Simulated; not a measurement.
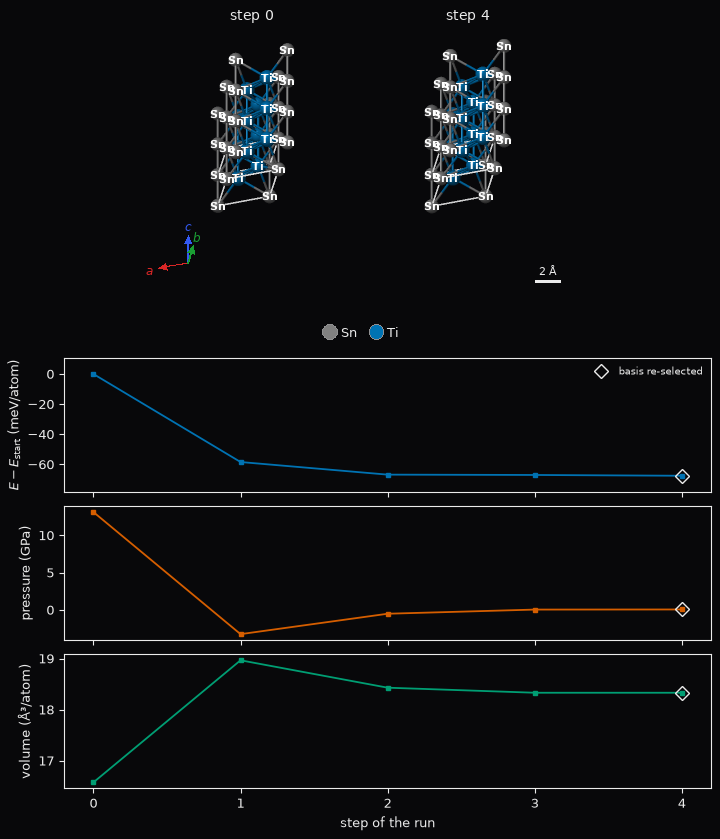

First and last geometry of a relaxation of a crystal of Ti2Sn (a generated structure, set up in P6/mmm) (coarse preliminary run), with the history of the run. A ball-and-stick model of the cell of the calculation, repeated 1 × 2 × 3 with one cell outlined, seen from a free direction.

Case: Zr → Sn on all its sites, cell and atoms relaxed.

These are results of an electronic-structure code, DFT PBE, scalar-relativistic, plane waves, PAW, not measurements. (plane-wave cutoff 420 eV; k-point mesh 6 × 6 × 8; occupations gaussian; smearing width 0.1 eV; no spin polarisation; cell and atoms relaxed; force threshold 0.05 eV/Å; at most 60 steps)

**Read the history and describe the run.**

It converged. After 3 accepted moves (4 points after the start) the energy has fallen by 67.5 meV per atom. All forces vanish by symmetry, so only the cell relaxes. The pressure goes from 13.13 to 0.06 GPa. At 1 point the geometry stayed and the basis and grid were re-selected for the new cell (energy shift of 0.5 meV per atom at most each time). No atom moves by more than 0.005 Å relative to the cell. Cell: a = b 4.482 → 4.657 Å (+3.9 %), c 2.859 → 2.928 Å (+2.4 %). Volume +10.6 %. Some distances before and after: Sn–Ti 2.956 → 3.061 Å, Ti–Ti 2.587 → 2.689 Å, Sn–Sn 2.859 → 2.928 Å, Ti–Ti 2.859 → 2.928 Å. The space group stays P6/mmm (No. 191).

```
step  E − E(0), meV/atom  pressure, GPa  volume, Å³/atom                      note
   0                0.00          13.13           16.577                          
   1              -58.42          -3.25           18.966                          
   2              -66.79          -0.51           18.430                          
   3              -67.02           0.05           18.331                          
   4              -67.54           0.06           18.331  same geometry, new basis
```

The PBE cell relaxation behind this (3 atoms in its input) took 12 s of wall time on one thread (processor not recorded). The program was a development build.
